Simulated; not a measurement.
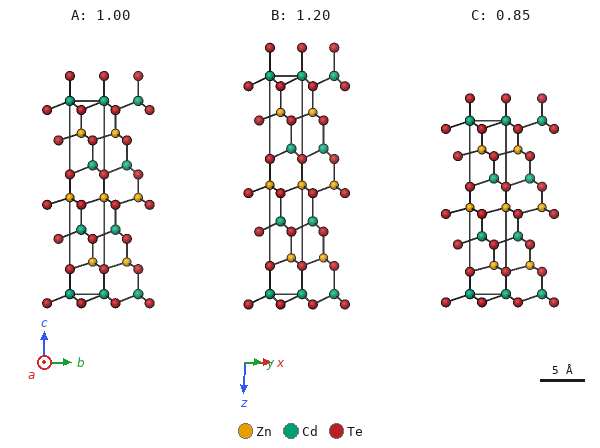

Energy scan for a crystal of ZnCdTe2 (R3m), in which the ratio of the cell's length along z to its lengths across, counted as 1 for the reference, is changed at fixed volume (a c/a path), with the atoms kept at their fractional coordinates. x, y and z are the Cartesian axes of the input. The picture is a ball-and-stick view of the conventional cell (3 times the calculation's cell), repeated 2 × 2 × 1 with one cell outlined, seen along the a axis. Lengths and directions refer to the drawn axes.

Computed with DFT PBE, scalar-relativistic, plane waves, PAW. Settings: plane-wave cutoff 420 eV; k-point mesh 9 × 9 × 9; occupations gaussian; smearing width 0.05 eV; no spin polarisation. Energies (free energies at the smearing named) are counted from the cell as listed in its source, which wasn't relaxed.

> Rank the frames from lowest to highest energy.

Lowest first: A (the relative ratio 1.00, 0.0 meV/atom), B (the relative ratio 1.20, 124.6 meV/atom), C (the relative ratio 0.85, 157.2 meV/atom). Over the whole scan: the lowest computed point lies at the relative ratio 1.00 (0.0 meV/atom). The distortion keeps the space group R3m. At the relative ratio 1.20 the cell of the drawing goes a 4.533 → 4.266 Å, b 4.533 → 4.266 Å, c 22.200 → 25.069 Å.

Time and hardware: 5 of the runs behind this (PBE single point; inputs of 4 atoms) needed 19 to 21 s of wall time each (median 21 s), on one thread (processor not recorded). The program was a development build.
